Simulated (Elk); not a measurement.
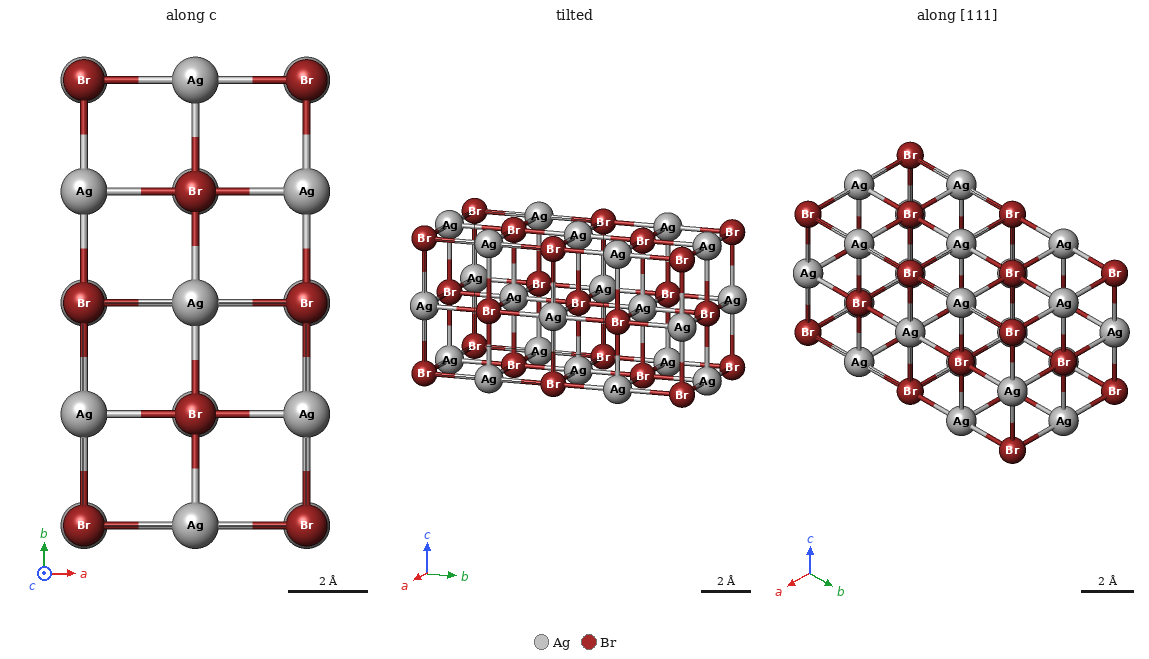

A ball-and-stick rendering, viewed along the c axis, slightly off an axis and along [111]. The picture spans 1×2×1 cells, one conventional unit cell being drawn with solid lines.

The structure is one of AgBr. The structure has Fm-3m (No. 225) symmetry and a face-centred cubic lattice. Its structure type: rock salt (NaCl type). Cell content 4 Ag, 4 Br; Z = 4. Each Ag atom is coordinated by six Br in an octahedral arrangement at about 2.8 Å. About every Br there are six Ag in an octahedral arrangement at about 2.8 Å. The bonds build a three-dimensional framework.

It goes back to a structure as deposited in the Crystallography Open Database. The cell was then strained or its atoms displaced on purpose. It was the input of a calculation with Elk.

The Elk run behind this (2 atoms in its input) took 28 s on one thread of Arm Neoverse N1. Launch command: `OMP_NUM_THREADS=1 elk`. The host was shared with other jobs.
